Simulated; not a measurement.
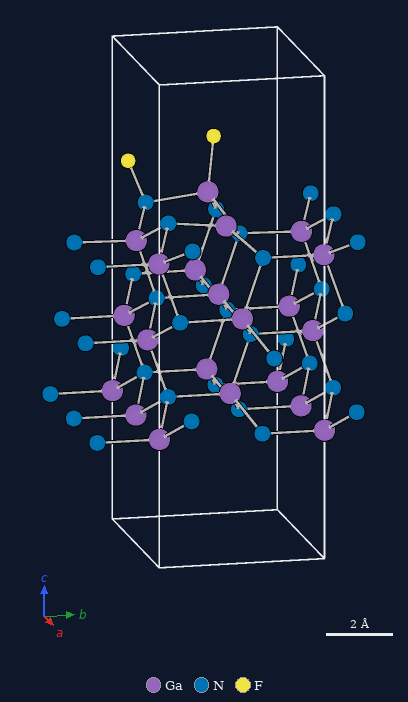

Fig. 1: The structure as given in the input (ball-and-stick view of the cell of the calculation, with the vacuum cut short, seen slightly off an axis; bonded neighbours outside the cell are drawn too).

# Run report: Ga₆N₆F, single-point calculation (part 1 of 2)

The run: single-point calculation of Ga₆N₆F (slab, 26 atoms in the cell). Method and program: DFT PBE+D3(BJ), scalar-relativistic, plane waves, PAW, no spin polarisation.

The structure derives from an entry of the Crystallography Open Database. It belongs to a series of runs on one base structure; here: the whole at its places in the relaxed adsorbed structure. Figures and captions count atoms from 1; the log counts them from 0 in places.

**The program's output**
```
Engine: dft, aarch64-unknown-linux-gnu
Pseudopotentials: kind: paw
Pseudopotential: Ga, paw, valence charge 13, recommended cutoff 420 eV (normal), Ga.paw
Pseudopotential: N, paw, valence charge 5, recommended cutoff 420 eV (normal), N.paw
Pseudopotential: F, paw, valence charge 7, recommended cutoff 420 eV (normal), F.paw
Functional definition: PBE
  parameter kappa = 0.804
  parameter beta = 0.06672455060314922
  exchange = pbe_x(kappa = kappa, mu = beta*pi^2/3)
  correlation = pbe_c(beta = beta)
Crystal: 26 atoms, lattice volume = 814.474 Å³
Basis set: ecut = 420 eV, 15937 PW (Γ), exchange–correlation on 90×72×360 points (8 copies of the dense FFT grid, shifted against one another)
Bands: 141, of which v1, the nominal top of the filled ones, is band 115 counted from 1 (114 counted from 0)
Symmetry: 1 space group operations
Space group: P1 (ITA 1), of the structure as read, at distance tolerance 9.3e-5 Å
k-points: 5 of 9 (time reversal used)
Non-local potential: Ga, projectors of the file, l = 0: 2, l = 1: 2, l = 2: 3, l = 3: 1
Non-local potential: N, projectors of the file, l = 0: 2, l = 1: 2, l = 2: 1
Non-local potential: F, projectors of the file, l = 0: 2, l = 1: 2, l = 2: 1
PAW form: soft (Blöchl's): semilocal exchange-correlation on the pseudo side does not see the compensation charge
PAW one-centre angular grid: Ga, 590 points (default); XC on 64 Gauss nodes
PAW one-centre angular grid: N, 110 points (default); XC on 64 Gauss nodes
PAW one-centre angular grid: F, 110 points (default); XC on 64 Gauss nodes
Initial density: superposition of atomic densities (neutral atoms: chi_scale 0, normalization atom), corrected by the library's trained network
Initial wavefunctions: pseudopotential atomic-orbital guess
Functional: x = pbe(κ = 0.804, μ = 0.2195149727645171), c = pbe(β = 0.06672455060314922)
SCF iter   1: F=—  HF=-51627.772818 eV  |F-HF|=—  |Δ(HF+E_count)|=         —  Δρ=2.54e-3  dr2=1.19e-1  ethr=1.77e-3  p=-0.353 e·Å  D=-7.84e-2 V/Å  ΔV_dip=1.92 eV  dr2_dipole=1.18e-2  V_vac-E_F(+/−)=6.47/4.55 eV  ⟨swp⟩=6.4  Hψ=2861  notcnv=0  defer=74
efield: sawtooth ramp at fractional position 0.9765 (placed from the atoms, in the widest stretch of the axis that holds none; the zero of the levels goes with the place), width 0.0400; the density the first Hamiltonian is built on has a dipole p = -0.353 e·Å; the dipole correction subtracts the counter field D = -7.84e-2 V/Å, which shifts the + side's vacuum level by +1.92 eV against the − side's; the planar-averaged density in the ramp window peaks in size at 2.0e-5 e/Å³
preconditioner: auto → Resta (q_TF=auto, 2.210 Å⁻¹)  ε∞=2.6  [insulator: Δε(μ)=0.674 eV  Ē_g=15.776 eV  σ=0.050 eV  W_gap=1.00  n_scr=142 (ndim 8)  ℏωp=19.7 eV  f_vac=0.599  D(μ)=0.00/eV (n_scr^D=0)  ε∞_Penn≈2.6  vacuum switching on, ρ_ref=1.8e-2 e/Å³]
SCF iter   2: F=—  HF=-51627.769656 eV  |F-HF|=—  |Δ(HF+E_count)|=   3.16e-3  Δρ=1.73e-3  dr2=2.09e-2  ethr=5.17e-5  p=-0.433 e·Å  D=-9.62e-2 V/Å  ΔV_dip=2.35 eV  dr2_dipole=1.38e-3  V_vac-E_F(+/−)=7.01/4.65 eV  ⟨swp⟩=2.6  Hψ=1415  notcnv=0  defer=108
SCF iter   3: F=—  HF=-51627.767277 eV  |F-HF|=—  |Δ(HF+E_count)|=   2.38e-3  Δρ=6.50e-4  dr2=3.21e-3  ethr=9.09e-6  p=-0.420 e·Å  D=-9.33e-2 V/Å  ΔV_dip=2.28 eV  dr2_dipole=1.50e-4  V_vac-E_F(+/−)=6.95/4.66 eV  ⟨swp⟩=3.0  Hψ=1212  notcnv=0  defer=108
SCF iter   4: F=—  HF=-51627.768045 eV  |F-HF|=—  |Δ(HF+E_count)|=   7.68e-4  Δρ=3.40e-4  dr2=9.88e-4  ethr=1.39e-6  p=-0.431 e·Å  D=-9.58e-2 V/Å  ΔV_dip=2.34 eV  dr2_dipole=1.58e-5  V_vac-E_F(+/−)=7.02/4.68 eV  ⟨swp⟩=3.0  Hψ=1130  notcnv=0  defer=108
SCF iter   5: F=—  HF=-51627.768322 eV  |F-HF|=—  |Δ(HF+E_count)|=   2.77e-4  Δρ=1.16e-4  dr2=1.23e-4  ethr=4.29e-7  p=-0.433 e·Å  D=-9.62e-2 V/Å  ΔV_dip=2.35 eV  dr2_dipole=5.88e-8  V_vac-E_F(+/−)=7.05/4.70 eV  ⟨swp⟩=3.0  Hψ=1143  notcnv=0  defer=108
SCF iter   6: F=—  HF=-51627.768352 eV  |F-HF|=—  |Δ(HF+E_count)|=   3.02e-5  Δρ=4.75e-5  dr2=1.82e-5  ethr=5.35e-8  p=-0.433 e·Å  D=-9.63e-2 V/Å  ΔV_dip=2.35 eV  dr2_dipole=5.98e-8  V_vac-E_F(+/−)=7.06/4.70 eV  ⟨swp⟩=3.0  Hψ=1206  notcnv=0  defer=108
SCF iter   7: F=—  HF=-51627.768612 eV  |F-HF|=—  |Δ(HF+E_count)|=   2.60e-4  Δρ=1.93e-5  dr2=2.75e-6  ethr=7.91e-9  p=-0.433 e·Å  D=-9.62e-2 V/Å  ΔV_dip=2.35 eV  dr2_dipole=4.62e-9  V_vac-E_F(+/−)=7.06/4.70 eV  ⟨swp⟩=2.0  Hψ=916  notcnv=0  defer=108
SCF iter   8: F=—  HF=-51627.768615 eV  |F-HF|=—  |Δ(HF+E_count)|=   2.88e-6  Δρ=7.20e-6  dr2=3.32e-7  ethr=1.19e-9  p=-0.433 e·Å  D=-9.62e-2 V/Å  ΔV_dip=2.35 eV  dr2_dipole=1.99e-11  V_vac-E_F(+/−)=7.06/4.70 eV  ⟨swp⟩=2.2  Hψ=1163  notcnv=0  defer=108
SCF iter   9: F=-51627.768616 eV  HF=-51627.768616 eV  |F-HF|=7.28e-8  |Δ(HF+E_count)|=   5.60e-7  Δρ=2.50e-6  dr2=4.47e-8  ethr=4.35e-11  p=-0.433 e·Å  D=-9.62e-2 V/Å  ΔV_dip=2.35 eV  dr2_dipole=1.18e-13  V_vac-E_F(+/−)=7.06/4.70 eV  ⟨swp⟩=20.4  Hψ=4352  notcnv=0
SCF 1 converged in 9 iterations: F = -51627.768616 eV  dr2 = 4.47e-8
  greatest PAW one-centre occupation: 0.996 electrons in one spin orbital (limit 2), on the Ga atom at site 20 (counted from 0), in its partial waves of l = 2
```

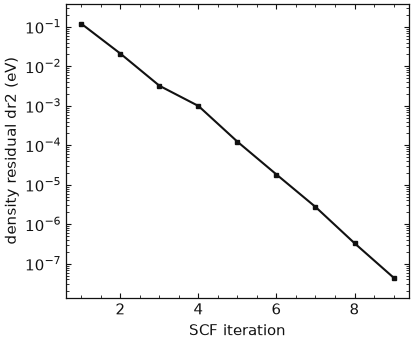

Fig. 2: Convergence of the self-consistent field: density residual dr2 against the SCF iteration. The residual falls at every step.

```
SCF converged after 9 iterations
Free energy (F): -51627.768616 eV
Harris-Foulkes:  -51627.768616 eV  (|F-HF|=7.28e-8)
Internal energy: -51627.768616 eV  (E = F + TS)
E sigma→0 (E₀):  -51627.768616 eV
Fermi energy:    -0.208497 eV
Dipole field:    D = -0.096213 V/Å  (p = -0.433063 e·Å, saw-weighted, corrected)
Work function:   Φ+ = 7.0568 eV   Φ− = 4.7035 eV
Levels:          The Fermi level and band energies are counted from a zero that moves with the ramp; work functions are not
--- Per-component energies (eV) ---
  E_band       = -2497.901558
  E_kinetic    = 3357.098223
  E_local      = -268513.742350  (includes V_loc(G=0)·N_el)
  E_nonlocal   = 5836.739686
  E_hartree    = 132004.659192
  E_xc         = -1696.413591
  E_vxc        = -1801.706742  (∫ρ·V_xc dr)
  E_paw        = -25838.812955  (= ΣΔE_a)
  E_vpaw       = -5371.481556  (= ΣTr[D̂ρ^β])
  E_aug_tail   = 0.004425  (compensation charges beyond the density's cutoff)
  E_efield     = 0.020833  (sawtooth field / dipole correction)
  E_vefield    = -14.132464  (∫n·V_field dr)
  E_ewald      = 103227.340326
  E_disp       = -4.662403  (pairwise vdW)
  E_smearing   = -0.000000  (= −TS)
  E_closure    = -0.000000  (closes the sum)
  Σ components = -51627.768616   (vs F -51627.768616, Δ=0.00e0)
--- Forces (eV/Å), atoms counted from 1 ---
  atom   1  Ga    -0.00898880    -2.02614065     1.47112246
  atom   2  Ga     0.00901204    -2.02612098     1.47113809
  atom   3  N      0.00169463     0.69066086     0.35510428
  atom   4  N     -0.00174757     0.69063830     0.35515685
  atom   5  Ga    -0.00010301     1.11664447    -1.52246679
  atom   6  Ga     0.00005056     1.10834113    -1.54748540
  atom   7  N     -0.00004704     0.51689509    -1.12130887
  atom   8  N     -0.00011433     0.51295953    -1.16208009
  atom   9  Ga    -0.00043000    -0.35160241     0.17118809
  atom  10  Ga    -0.00043262    -0.42395640     0.16744088
  atom  11  N     -0.00043573     0.07314248     0.76348951
  atom  12  N      0.00000049     0.11853825     0.59947623
  atom  13  Ga    -0.00080644    -0.00031543     0.00034335
  atom  14  Ga    -0.00021922    -0.00022886     0.00059399
  atom  15  N      0.00029391    -0.00040563     0.00064856
  atom  16  N     -0.00057078    -0.00048610     0.00100959
  atom  17  Ga     0.00045527     0.00076030     0.00075912
  atom  18  Ga     0.00170414     0.00023552    -0.00021840
  atom  19  N     -0.00192413     0.00052200    -0.00009730
  atom  20  N      0.00052539     0.00016524    -0.00108738
  atom  21  Ga     0.00151419    -0.00210804    -0.00230011
  atom  22  Ga     0.00032531    -0.00240182    -0.00028085
  atom  23  N     -0.00099050     0.00420798     0.00067455
  atom  24  N      0.00106225     0.00067427    -0.00080895
  atom  25  F      0.00013421    -0.00018548    -0.00050229
  atom  26  F      0.00003732    -0.00043753     0.00050897
  max |Σ_I F_I| component: 1.81e-5 eV/Å
--- Band table (eV; the first three rows and the last of 5) ---
  k-point 0: bands = ["-25.0914", "-22.1689", "-16.8265", "-16.4906", "-16.3263", "-16.2299", "-16.1991", "-16.0516", "-16.0090", "-15.9856", "-15.8584", "-15.6667", "-15.3165", "-15.2405", "-14.9469", "-14.9132", "-14.9004", "-14.8651", "-14.7996", "-14.7545", "-14.7395", "-14.7372", "-14.7257", "-14.6811", "-14.6179", "-14.6042", "-14.5820", "-14.5627", "-14.5271", "-14.5096", "-14.4766", "-14.4687", "-14.4509", "-14.4459", "-14.4219", "-14.3991", "-14.3882", "-14.3773", "-14.3553", "-14.3453", "-14.3389", "-14.3229", "-14.2931", "-14.2920", "-14.2693", "-14.2689", "-14.2413", "-14.2266", "-14.2023", "-14.1765", "-14.1582", "-14.1447", "-14.1260", "-14.0965", "-14.0719", "-14.0505", "-14.0476", "-13.9416", "-13.9154", "-13.7964", "-13.7611", "-13.7268", "-13.6759", "-13.6703", "-13.2573", "-13.1823", "-13.1409", "-12.9185", "-12.7065", "-12.4585", "-12.4082", "-12.2663", "-12.0382", "-11.9355", "-7.9076", "-7.7002", "-7.3756", "-7.3138", "-7.0704", "-6.8920", "-6.6414", "-6.4369", "-6.4364", "-6.0275", "-5.5424", "-5.4805", "-5.3160", "-5.1629", "-5.0798", "-4.8632", "-4.6484", "-4.3648", "-4.1555", "-4.0241", "-3.5420", "-3.4581", "-3.2639", "-3.2209", "-3.1156", "-3.0919", "-2.9547", "-2.7251", "-2.5554", "-2.4037", "-2.3242", "-2.2640", "-2.2421", "-1.7995", "-1.7953", "-1.3634", "-1.1908", "-1.1789", "-1.0251", "-0.8324", "-0.5802", "0.1632", "1.3668", "1.6449", "2.8235", "3.0728", "3.7153", "3.8991", "4.3340", "4.4267", "4.5801", "4.8606", "4.9134", "4.9363", "5.0075", "5.1515", "5.3893", "5.4396", "5.5208", "5.9246", "5.9444", "6.0602", "6.6947", "6.8160", "6.9843", "7.2683", "7.2938"]
  k-point 1: bands = ["-25.0853", "-22.1782", "-16.6041", "-16.4108", "-16.2839", "-16.1811", "-16.1420", "-16.0989", "-15.9996", "-15.9639", "-15.8580", "-15.6646", "-15.2486", "-15.2032", "-14.9478", "-14.9112", "-14.8891", "-14.8753", "-14.8007", "-14.7571", "-14.7443", "-14.7435", "-14.7339", "-14.6815", "-14.6054", "-14.5739", "-14.5467", "-14.5442", "-14.5248", "-14.5202", "-14.5065", "-14.4845", "-14.4833", "-14.4292", "-14.4171", "-14.3957", "-14.3876", "-14.3737", "-14.3508", "-14.3400", "-14.3260", "-14.3193", "-14.3167", "-14.2941", "-14.2815", "-14.2710", "-14.2281", "-14.2184", "-14.1935", "-14.1781", "-14.1594", "-14.1459", "-14.1261", "-14.0720", "-14.0605", "-14.0544", "-14.0246", "-13.9113", "-13.8687", "-13.7998", "-13.7651", "-13.7291", "-13.6764", "-13.6720", "-13.5407", "-13.1706", "-13.1116", "-13.0422", "-13.0351", "-12.6679", "-12.6395", "-12.5484", "-12.3837", "-11.9123", "-7.8084", "-7.7041", "-7.5831", "-7.3002", "-7.1367", "-7.0527", "-6.9426", "-6.5129", "-6.2849", "-6.1703", "-5.9820", "-5.2447", "-5.1239", "-4.6049", "-4.1911", "-4.0792", "-3.8983", "-3.8120", "-3.6641", "-3.6636", "-3.5249", "-3.2751", "-3.1687", "-3.0402", "-2.9262", "-2.8922", "-2.8587", "-2.6056", "-2.5637", "-2.4900", "-2.4667", "-2.4256", "-2.1727", "-2.1436", "-2.1185", "-1.8984", "-1.4665", "-1.2664", "-0.9158", "-0.8225", "-0.8057", "0.8487", "1.2521", "2.1869", "2.7324", "3.2001", "3.5196", "3.6466", "3.9293", "4.0329", "4.1788", "4.6054", "4.6702", "4.8086", "4.9736", "5.2091", "5.3856", "5.4853", "5.9489", "6.3694", "6.4038", "6.5539", "6.6272", "6.6608", "6.7744", "7.0026", "7.1332"]
```

Time and hardware: the PBE+D3(BJ) single point behind this (26 atoms in its input) took 32 s of wall time on 4 threads of Arm Neoverse V1, with a peak memory of 2.4 GiB. Command: `dft run input.yaml --threads 4 --pin off --max-ram 10240MiB --backend cpu --events-out ev --progress --plain --runs-dir out`. The host was shared, so the time is rough. The program was a development build.
